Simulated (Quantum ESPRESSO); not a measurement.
**Projected density-of-states run of HfB₂ (part 1 of 2)**

- system: HfB₂ (P6/mmm, 3 atoms in the cell)
- method: Kohn-Sham DFT of a periodic cell, vdW-DF3-opt2, GBRV 1.5 PBE, spin-polarised (Quantum ESPRESSO 7.5)

The structure derives from an entry of the Crystallography Open Database.

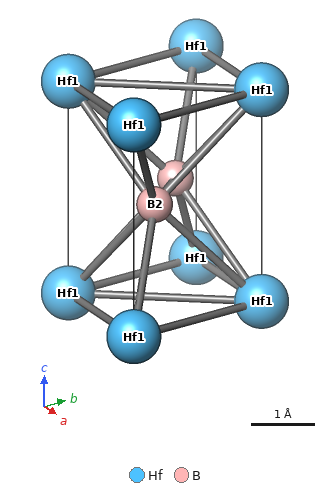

The structure as given in the input (ball-and-stick view of the cell of the calculation, seen slightly off an axis; atoms are numbered from 1 in the order of the input).

**Results in brief**

- outcome: converged
- space group (tolerance 0.01 Å): P6/mmm (191)
- electrons treated: 18
- free energy: −2328.3297 eV
- Fermi energy of the self-consistent step: 16.296 eV
- gap on the k-point mesh: none (metallic)
- net moment of the cell: 0.00 μB
- integrated absolute moment: 0.00 μB
- pressure: −2.39 GPa
- largest force (length of the vector): under 0.001 eV/Å
- hardware: 1 thread of Arm Neoverse V1, 24 GiB of memory available, shared host
- wall time: 3.8 min
- peak memory: 0.22 GiB

**Remarks**

Further notes kept with the run: potentials made for another functional. Notes on the run: negative rho. Points of doubt noted for this run: coarse mesh; potentials made for another functional. Spin–orbit coupling is left out, which matters for Hf.

**Input file**
```
&CONTROL
  calculation = 'scf'
  prefix = 'pwscf'
  outdir = './tmp'
  pseudo_dir = './pseudo'
  tprnfor = .true.
  tstress = .true.
  disk_io = 'low'
/
&SYSTEM
  ibrav = 0
  nat = 3
  ntyp = 2
  ecutwfc = 45
  ecutrho = 360
  nbnd = 18
  input_dft = 'vdw-df3-opt2'
  occupations = 'smearing'
  smearing = 'fd'
  degauss = 0.00367493
  nspin = 2
  starting_magnetization(1) = 0.0417
  starting_magnetization(2) = 0
/
&ELECTRONS
  conv_thr = 6d-10
  electron_maxstep = 120
  mixing_beta = 0.3
/
ATOMIC_SPECIES
Hf   178.4900 hf_pbe_v1.uspp.F.UPF
B     10.8100 b_pbe_v1.4.uspp.F.UPF
CELL_PARAMETERS angstrom
   3.1400000000    0.0000000000    0.0000000000
  -1.5700000000    2.7193197679    0.0000000000
   0.0000000000    0.0000000000    3.4800000000
ATOMIC_POSITIONS crystal
Hf     0.0000000000    0.0000000000    0.0000000000
B      0.6666666667    0.3333333333    0.5000000000
B      0.3333333333    0.6666666667    0.5000000000
K_POINTS automatic
7 7 6 0 0 0
```

**File nscf.in**
```
&CONTROL
  calculation = 'nscf'
  prefix = 'pwscf'
  outdir = './tmp'
  pseudo_dir = './pseudo'
  disk_io = 'low'
/
&SYSTEM
  ibrav = 0
  nat = 3
  ntyp = 2
  ecutwfc = 45
  ecutrho = 360
  nbnd = 18
  input_dft = 'vdw-df3-opt2'
  occupations = 'tetrahedra_opt'
  nspin = 2
  starting_magnetization(1) = 0.0417
  starting_magnetization(2) = 0
/
&ELECTRONS
  conv_thr = 1d-08
  electron_maxstep = 120
  mixing_beta = 0.3
/
ATOMIC_SPECIES
Hf   178.4900 hf_pbe_v1.uspp.F.UPF
B     10.8100 b_pbe_v1.4.uspp.F.UPF
CELL_PARAMETERS angstrom
   3.1400000000    0.0000000000    0.0000000000
  -1.5700000000    2.7193197679    0.0000000000
   0.0000000000    0.0000000000    3.4800000000
ATOMIC_POSITIONS crystal
Hf     0.0000000000    0.0000000000    0.0000000000
B      0.6666666667    0.3333333333    0.5000000000
B      0.3333333333    0.6666666667    0.5000000000
K_POINTS automatic
11 11 9 0 0 0
```

**File projwfc.in**
```
&PROJWFC
  prefix = 'pwscf'
  outdir = './tmp'
  filpdos = 'p'
  Emin = 2
  Emax = 27
  DeltaE = 0.05
/
```

Launched with:
```bash
OMP_NUM_THREADS=1 pw.x -in pw.in > pw.out
OMP_NUM_THREADS=1 pw.x -in nscf.in > nscf.out
OMP_NUM_THREADS=1 projwfc.x -in projwfc.in > projwfc.out
```

**Output**
```
This program is part of the open-source Quantum ESPRESSO suite
     for quantum simulation of materials; please cite
         "P. Giannozzi et al., J. Phys.:Condens. Matter 21 395502 (2009);
         "P. Giannozzi et al., J. Phys.:Condens. Matter 29 465901 (2017);
         "P. Giannozzi et al., J. Chem. Phys. 152 154105 (2020);
          URL
     in publications or presentations arising from this work. More details at

     IMPORTANT: XC functional enforced from input :
     Exchange-correlation= VDW-DF3-OPT2
                           (   1   4  46   0   4   0   0)
     Any further DFT definition will be discarded
     Please, verify this is what you really want

     Message from routine setup:
     using ibrav=0 with symmetry is DISCOURAGED, use correct ibrav instead

     G-vector sticks info
     --------------------
     sticks:   dense  smooth     PW     G-vecs:    dense   smooth      PW
     Sum         859     433    139                23085     8129    1437

     Using Slab Decomposition

     bravais-lattice index     =            0
     lattice parameter (alat)  =       5.9337  a.u.
     unit-cell volume          =     200.5237 (a.u.)^3
     number of atoms/cell      =            3
     number of atomic types    =            2
     number of electrons       =        18.00
     number of Kohn-Sham states=           18
     kinetic-energy cutoff     =      45.0000  Ry
     charge density cutoff     =     360.0000  Ry
     scf convergence threshold =      6.0E-10
     mixing beta               =       0.3000
     number of iterations used =            8  plain     mixing
     Exchange-correlation= VDW-DF3-OPT2
                           (   1   4  46   0   4   0   0)

     celldm(1)=   5.933740  celldm(2)=   0.000000  celldm(3)=   0.000000
     celldm(4)=   0.000000  celldm(5)=   0.000000  celldm(6)=   0.000000

     crystal axes: (cart. coord. in units of alat)
               a(1) = (   1.000000   0.000000   0.000000 )
               a(2) = (  -0.500000   0.866025   0.000000 )
               a(3) = (   0.000000   0.000000   1.108280 )

     reciprocal axes: (cart. coord. in units 2 pi/alat)
               b(1) = (  1.000000  0.577350 -0.000000 )
               b(2) = (  0.000000  1.154701  0.000000 )
               b(3) = (  0.000000 -0.000000  0.902299 )

     PseudoPot. # 1 for Hf read from file:
     hf_pbe_v1.uspp.F.UPF
     Pseudo is Ultrasoft + core correction, Zval = 12.0
     Generated by new atomic code, or converted to UPF format
     Using radial grid of  921 points,  8 beta functions with:
                l(1) =   0
                l(2) =   0
                l(3) =   0
                l(4) =   1
                l(5) =   1
                l(6) =   2
                l(7) =   2
                l(8) =   3
     Q(r) pseudized with  6 coefficients,  rinner =    1.200   1.200   1.200
                                                       1.200   1.200   1.200
                                                       1.200

     PseudoPot. # 2 for B  read from file:
     b_pbe_v1.4.uspp.F.UPF
     Pseudo is Ultrasoft + core correction, Zval =  3.0
     Generated by new atomic code, or converted to UPF format
     Using radial grid of  781 points,  4 beta functions with:
                l(1) =   0
                l(2) =   0
                l(3) =   1
                l(4) =   1
     Q(r) pseudized with  8 coefficients,  rinner =    1.100   1.100   1.100

     atomic species   valence    mass     pseudopotential
     Hf               12.00   178.49000     Hf( 1.00)
     B                 3.00    10.81000     B ( 1.00)

     Starting magnetic structure
     atomic species   magnetization
     Hf              0.042
     B               0.000

     24 Sym. Ops., with inversion, found

   Cartesian axes

     site n.     atom                  positions (alat units)
         1        Hf     tau(   1) = (   0.0000000   0.0000000   0.0000000  )
         2        B      tau(   2) = (   0.5000000   0.2886751   0.5541401  )
         3        B      tau(   3) = (  -0.0000000   0.5773503   0.5541401  )

     number of k points=    32  Fermi-Dirac smearing, width (Ry)=  0.0037
                       cart. coord. in units 2pi/alat
        k(    1) = (   0.0000000   0.0000000   0.0000000), wk =   0.0034014
        k(    2) = (   0.0000000   0.0000000   0.1503831), wk =   0.0068027
        k(    3) = (   0.0000000   0.0000000   0.3007663), wk =   0.0068027
        k(    4) = (   0.0000000   0.0000000  -0.4511494), wk =   0.0034014
        k(    5) = (   0.0000000   0.1649572   0.0000000), wk =   0.0204082
        k(    6) = (   0.0000000   0.1649572   0.1503831), wk =   0.0408163
        k(    7) = (   0.0000000   0.1649572   0.3007663), wk =   0.0408163
        k(    8) = (   0.0000000   0.1649572  -0.4511494), wk =   0.0204082
        k(    9) = (   0.0000000   0.3299144   0.0000000), wk =   0.0204082
        k(   10) = (   0.0000000   0.3299144   0.1503831), wk =   0.0408163
        k(   11) = (   0.0000000   0.3299144   0.3007663), wk =   0.0408163
        k(   12) = (   0.0000000   0.3299144  -0.4511494), wk =   0.0204082
        k(   13) = (   0.0000000   0.4948717   0.0000000), wk =   0.0204082
        k(   14) = (   0.0000000   0.4948717   0.1503831), wk =   0.0408163
        k(   15) = (   0.0000000   0.4948717   0.3007663), wk =   0.0408163
        k(   16) = (   0.0000000   0.4948717  -0.4511494), wk =   0.0204082
        k(   17) = (   0.1428571   0.2474358   0.0000000), wk =   0.0204082
        k(   18) = (   0.1428571   0.2474358   0.1503831), wk =   0.0408163
        k(   19) = (   0.1428571   0.2474358   0.3007663), wk =   0.0408163
        k(   20) = (   0.1428571   0.2474358  -0.4511494), wk =   0.0204082
        k(   21) = (   0.1428571   0.4123930   0.0000000), wk =   0.0408163
        k(   22) = (   0.1428571   0.4123930   0.1503831), wk =   0.0816327
        k(   23) = (   0.1428571   0.4123930   0.3007663), wk =   0.0816327
        k(   24) = (   0.1428571   0.4123930  -0.4511494), wk =   0.0408163
        k(   25) = (   0.1428571   0.5773503   0.0000000), wk =   0.0204082
        k(   26) = (   0.1428571   0.5773503   0.1503831), wk =   0.0408163
        k(   27) = (   0.1428571   0.5773503   0.3007663), wk =   0.0408163
        k(   28) = (   0.1428571   0.5773503  -0.4511494), wk =   0.0204082
        k(   29) = (   0.2857143   0.4948717   0.0000000), wk =   0.0204082
        k(   30) = (   0.2857143   0.4948717   0.1503831), wk =   0.0408163
        k(   31) = (   0.2857143   0.4948717   0.3007663), wk =   0.0408163
        k(   32) = (   0.2857143   0.4948717  -0.4511494), wk =   0.0204082

     Dense  grid:    23085 G-vectors     FFT dimensions: (  36,  36,  40)

     Smooth grid:     8129 G-vectors     FFT dimensions: (  25,  25,  30)

     Generating pointlists ...
     new r_m :   0.3301 (alat units)  1.9588 (a.u.) for type    1
     new r_m :   0.2382 (alat units)  1.4132 (a.u.) for type    2

     Initial potential from superposition of free atoms

     starting charge      15.9994, renormalised to      18.0000

     negative rho (up, down):  6.197E-02 5.695E-02

     %%%%%%%%%%%%%%%%%%%%%%%%%%%%%%%%%%%%%%%%%%%%%%%%%%%%%%%%%%%%%%%%%%%%%%%%
     %                                                                      %
     % You are using vdW-DF, which was implemented by the Thonhauser group. %
     % Please cite the following two papers that made this development      %
     % possible and the two reviews that describe the various versions:     %
     %                                                                      %
     %   T. Thonhauser et al., PRL 115, 136402 (2015).                      %
     %   T. Thonhauser et al., PRB 76, 125112 (2007).                       %
     %   K. Berland et al., Rep. Prog. Phys. 78, 066501 (2015).             %
     %   D.C. Langreth et al., J. Phys.: Condens. Matter 21, 084203 (2009). %
     %                                                                      %
     % If you are calculating stress with vdW-DF, please also cite:         %
     %                                                                      %
     %   R. Sabatini et al., J. Phys.: Condens. Matter 24, 424209 (2012).   %
     %   C.M. Frostenson et al., Electr. Struct. 4, 014001 (2022).          %
     %                                                                      %
     %%%%%%%%%%%%%%%%%%%%%%%%%%%%%%%%%%%%%%%%%%%%%%%%%%%%%%%%%%%%%%%%%%%%%%%%

     %%%%%%%%%%%%%%%%%%%%%%%%%%%%%%%%%%%%%%%%%%%%%%%%%%%%%%%%%%%%%%%%%%%%%%%%
     %                                                                      %
     %  vdW-DF NEWS:                                                        %
     %                                                                      %
     %  * vdW-DF3 is now available. DOI: 10.1021/acs.jctc.0c00471           %
     %    use with input_dft = 'vdW-DF3-opt1' or 'vdW-DF3-opt2'             %
     %                                                                      %
     %  * Unscreened and range-separated hybrid vdW-DF-cx functionals       %
     %    DOI: 10.1063/1.4986522 and 10.1088/1361-648X/ac2ad2               %
     %    use with input_dft = 'vdW-DF-cx0'    and 'vdW-DF-ahcx'            %
     %  * Unscreened and range-separated hybrid vdW-DF2-b86r functionals    %
     %    DOI: 10.1063/1.4986522 and DOI: 10.1103/PhysRevX.12.041003        %
     %    use with input_dft = 'vdW-DF2-br0' and 'vdW-DF2-ahbr'             %
     %                                                                      %
     %%%%%%%%%%%%%%%%%%%%%%%%%%%%%%%%%%%%%%%%%%%%%%%%%%%%%%%%%%%%%%%%%%%%%%%%

     Starting wfcs are   21 randomized atomic wfcs

     Self-consistent Calculation

     iteration #  1     ecut=    45.00 Ry     beta= 0.30
     Davidson diagonalization with overlap
     ethr =  1.00E-02,  avg # of iterations =  2.3

     negative rho (up, down):  5.910E-02 5.551E-02

     total energy              =    -171.07169710 Ry
     estimated scf accuracy    <       2.21086765 Ry

     total magnetization       =     0.03 Bohr mag/cell
     absolute magnetization    =     0.03 Bohr mag/cell

     iteration #  2     ecut=    45.00 Ry     beta= 0.30
     Davidson diagonalization with overlap
     ethr =  1.00E-02,  avg # of iterations =  1.2

     negative rho (up, down):  5.736E-02 5.531E-02

     total energy              =    -171.08100976 Ry
     estimated scf accuracy    <       0.33803643 Ry

     total magnetization       =     0.02 Bohr mag/cell
     absolute magnetization    =     0.04 Bohr mag/cell

     iteration #  3     ecut=    45.00 Ry     beta= 0.30
     Davidson diagonalization with overlap
     ethr =  1.88E-03,  avg # of iterations =  2.5

     negative rho (up, down):  5.726E-02 5.640E-02

     total energy              =    -171.12422887 Ry
     estimated scf accuracy    <       0.03776917 Ry

     total magnetization       =     0.01 Bohr mag/cell
     absolute magnetization    =     0.02 Bohr mag/cell

     iteration #  4     ecut=    45.00 Ry     beta= 0.30
     Davidson diagonalization with overlap
     ethr =  2.10E-04,  avg # of iterations =  2.5

     negative rho (up, down):  5.722E-02 5.672E-02

     total energy              =    -171.12780640 Ry
     estimated scf accuracy    <       0.00702069 Ry

     total magnetization       =     0.00 Bohr mag/cell
     absolute magnetization    =     0.01 Bohr mag/cell

     iteration #  5     ecut=    45.00 Ry     beta= 0.30
     Davidson diagonalization with overlap
     ethr =  3.90E-05,  avg # of iterations =  2.5

     negative rho (up, down):  5.749E-02 5.738E-02

     total energy              =    -171.12904467 Ry
     estimated scf accuracy    <       0.00045707 Ry

     total magnetization       =     0.00 Bohr mag/cell
     absolute magnetization    =     0.01 Bohr mag/cell

     iteration #  6     ecut=    45.00 Ry     beta= 0.30
     Davidson diagonalization with overlap
     ethr =  2.54E-06,  avg # of iterations =  2.5

     negative rho (up, down):  5.755E-02 5.759E-02

     total energy              =    -171.12907130 Ry
     estimated scf accuracy    <       0.00002405 Ry

     total magnetization       =     0.00 Bohr mag/cell
     absolute magnetization    =     0.00 Bohr mag/cell

     iteration #  7     ecut=    45.00 Ry     beta= 0.30
     Davidson diagonalization with overlap
     ethr =  1.34E-07,  avg # of iterations =  2.0

     negative rho (up, down):  5.755E-02 5.756E-02

     total energy              =    -171.12907316 Ry
     estimated scf accuracy    <       0.00001808 Ry

     total magnetization       =    -0.00 Bohr mag/cell
     absolute magnetization    =     0.00 Bohr mag/cell

     iteration #  8     ecut=    45.00 Ry     beta= 0.30
     Davidson diagonalization with overlap
     ethr =  1.00E-07,  avg # of iterations =  1.3

     negative rho (up, down):  5.755E-02 5.756E-02

     total energy              =    -171.12907511 Ry
     estimated scf accuracy    <       0.00000062 Ry

     total magnetization       =     0.00 Bohr mag/cell
     absolute magnetization    =     0.00 Bohr mag/cell

     iteration #  9     ecut=    45.00 Ry     beta= 0.30
     Davidson diagonalization with overlap
     ethr =  3.43E-09,  avg # of iterations =  2.0

     negative rho (up, down):  5.754E-02 5.754E-02

     total energy              =    -171.12907520 Ry
     estimated scf accuracy    <       0.00000006 Ry

     total magnetization       =     0.00 Bohr mag/cell
     absolute magnetization    =     0.00 Bohr mag/cell

     iteration # 10     ecut=    45.00 Ry     beta= 0.30
     Davidson diagonalization with overlap
     ethr =  3.61E-10,  avg # of iterations =  1.5

     negative rho (up, down):  5.754E-02 5.754E-02

     total energy              =    -171.12907521 Ry
     estimated scf accuracy    <          6.4E-10 Ry

     total magnetization       =     0.00 Bohr mag/cell
     absolute magnetization    =     0.00 Bohr mag/cell

     iteration # 11     ecut=    45.00 Ry     beta= 0.30
     Davidson diagonalization with overlap
     ethr =  3.54E-12,  avg # of iterations =  2.8

     negative rho (up, down):  5.754E-02 5.754E-02

     total energy              =    -171.12907521 Ry
     estimated scf accuracy    <          8.2E-10 Ry

     total magnetization       =     0.00 Bohr mag/cell
     absolute magnetization    =     0.00 Bohr mag/cell

     iteration # 12     ecut=    45.00 Ry     beta= 0.30
     Davidson diagonalization with overlap
     ethr =  3.54E-12,  avg # of iterations =  1.5

     negative rho (up, down):  5.754E-02 5.754E-02

     Magnetic moment per site  (integrated on atomic sphere of radius R)
     atom   1 (R=0.330)  charge=  8.9702  magn=  0.0000
     atom   2 (R=0.238)  charge=  1.4760  magn= -0.0000
     atom   3 (R=0.238)  charge=  1.4760  magn= -0.0000

     End of self-consistent calculation

 ------ SPIN UP ------------

          k = 0.0000 0.0000 0.0000 (  1011 PWs)   bands (ev):

   -45.2553 -14.2267 -13.7327 -13.7327   2.8157  13.4973  13.5899  13.5899
    13.7518  20.4552  20.4552  21.0824  21.0824  21.5151  21.5411  21.5411
    24.2423  25.0961

          k = 0.0000 0.0000 0.1504 (  1040 PWs)   bands (ev):

   -45.2535 -14.2963 -13.7280 -13.7280   3.2424  11.4807  13.8648  13.8648
    15.6336  18.6793  18.6793  20.2209  20.2209  21.5303  23.9921  23.9921
    24.1250  26.1275

          k = 0.0000 0.0000 0.3008 (  1016 PWs)   bands (ev):
```
